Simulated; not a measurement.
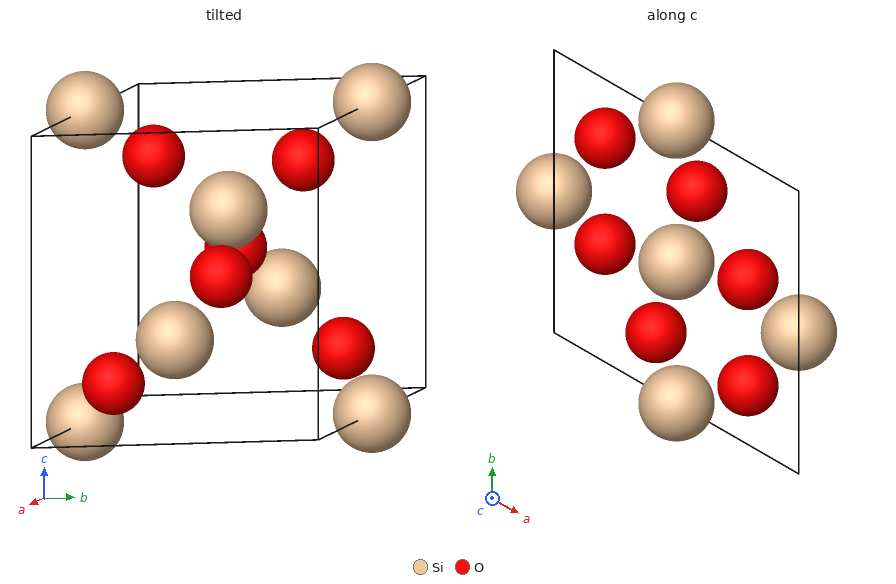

Shown here is a spheres-only view of the crystal, taken slightly off an axis and along the c axis. The frame is the conventional unit cell; atoms at its boundary are shown with their periodic copies.

SiO2, space group P6_422 (No. 181), a = 5.059 Å, b = 5.059 Å, c = 5.541 Å, α = 90.00°, β = 90.00°, γ = 120.00°. Provenance: a structure listed in the Materials Project. Earlier steps of the study, as a rule a relaxation of our own, may have changed the cell and positions, so they can lie some per cent off the listed ones. A calculation with the program used it as input.

This one geometry was computed with an electronic-structure code (DFT, plane waves, PAW) at four levels of theory: HSE06, r2SCAN, PBE and PBE0. It was relaxed beforehand with r2SCAN.

Q: Which level gives the highest pressure at this volume, and what does that say about its equilibrium volume?

A: Highest: PBE (4.9 GPa), which points to the largest equilibrium volume. Lowest, with the smallest volume: HSE06 (0.0 GPa), r2SCAN (0.0 GPa) and PBE0 (-0.1 GPa). Levels within 0.5 GPa of each other can't be told apart.

Q: How does the band gap change with the level of theory?

A: PBE: a gap of 5.71 eV, indirect; r2SCAN: a gap of 6.29 eV, indirect; HSE06: a gap of 7.50 eV, indirect; PBE0: a gap of 8.26 eV, indirect.

Q: Collect the results in a table.

A:
| level | cutoff (eV) | k-mesh of the run's cell | gap (eV) | pressure (GPa) |
| --- | --- | --- | --- | --- |
| HSE06 | 420 | 6×6×4 | 7.50 | 0.0 |
| r2SCAN | 500 | 6×6×6 | 6.29 | 0.0 |
| PBE | 420 | 6×6×6 | 5.71 | 4.9 |
| PBE0 | 420 | 6×6×4 | 8.26 | -0.1 |

Gaps are taken on the k-mesh, the band path or extra points of each run.

Wall-clock times with 9 atoms in the input: r2SCAN single point, 7.3 s; PBE band structure, 8.3 s; PBE0 single point, 2.2 min; HSE06 single point, 2.2 min. They ran on 4 threads of Arm Neoverse V1. Launch command: `dft run input.yaml --threads 4 --pin off --max-ram 6451MiB --backend cpu --events-out ev --progress --plain --runs-dir out`. The times give a sense of scale, and aren't a controlled comparison. The hosts were shared, and the program was a development build.
